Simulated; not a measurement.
Input file:

```
crystal:
  lattice:
    - [4.6075251059, 0.2874303073, 0.2874303073]
    - [0.2874303073, 4.6075251059, 0.2874303073]
    - [0.2874303073, 0.2874303073, 4.6075251059]
  atoms:
    - { symbol: Al, position: [0.0, 0.0, 0.0] }
    - { symbol: Ga, position: [0.5, 0.5, 0.0] }
    - { symbol: Ga, position: [0.5, 0.0, 0.5] }
    - { symbol: Ga, position: [0.0, 0.5, 0.5] }
    - { symbol: "N", position: [0.755779768, 0.755779768, 0.244220232] }
    - { symbol: "N", position: [0.755779768, 0.244220232, 0.755779768] }
    - { symbol: "N", position: [0.244220232, 0.755779768, 0.755779768] }
    - { symbol: "N", position: [0.244220232, 0.244220232, 0.244220232] }
basis:
  ecutwfc: 520.0
kpoints:
  mp_grid: { grid: [8, 8, 8] }
hamiltonian:
  xc: pbe
  pseudopotentials: { kind: paw, paw: { folder: soft_1 } }
scf:
  occupations: { method: gaussian, width: 0.05 }
output:
  forces: true
  stress: true
  eigenvalues: true
  write_density: true
  write_potential: true
  elf: true
  volumetric_format: npy
```

Launched as:

```sh
dft run input.yaml --threads 2 --pin off --max-ram 4096MiB --backend cpu --events-out ev --progress --plain --runs-dir out
```

Below, planes, directions and counts refer to the conventional cell (a = 6.11 Å, b = 6.11 Å, c = 8.98 Å, α = 90.00°, β = 90.00°, γ = 120.00°).

Space group R3m; a point of a scan over the structure, not its minimum; a structure from a database of computed crystals, not necessarily the ambient phase; not relaxed (largest force 0.3 eV/Å); PAW files of the earlier set (soft_1).

Method: DFT PBE, scalar-relativistic, plane waves, PAW.

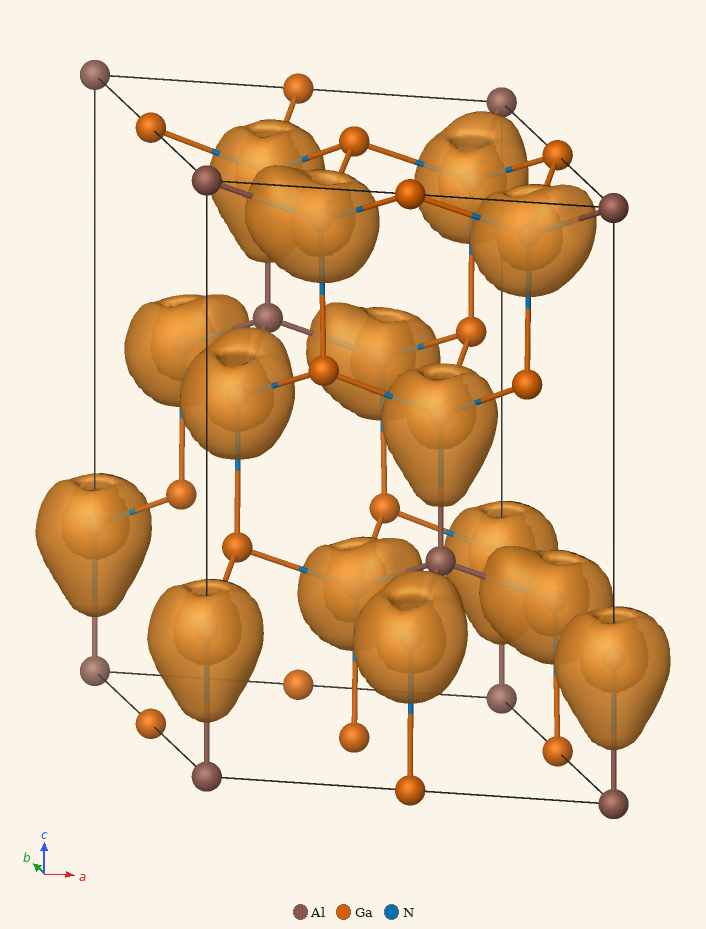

AlGa₃N₄. Isosurface of the ELF at 0.75 (orange), seen slightly off an axis. Only the valence region is drawn (cores and ρ < 0.01 e/Å³ removed). Sticks mark near contacts.

Question: Describe the localisation domains.

Answer: The ELF exceeds this value in twelve regions on N in which the atom's valence shell and bonds are merged, counted in one cell of 24 atoms. Regions shared between cells count once. Along the contacts the grid gives the following. Al–N (1.87 Å): the ELF peaks at about 0.90 between the atoms; a polar covalent bond. Ga–N (1.93 Å): the ELF peaks at about 0.85 in the valence shell of N, 0.7 Å from its nucleus, and is about 0.50 at the midpoint.

Question: Does the calculation give a band gap?

Answer: It is gapped, with a Kohn–Sham gap of 0.70 eV on the k-point mesh (the band edges may lie off the mesh, which would make the gap smaller).

The PBE single point behind this (8 atoms in its input) took 44 s of wall time on 2 threads of Arm Neoverse N1, with a peak memory of 0.52 GiB. The host was shared, so the time is rough. The program was a development build.
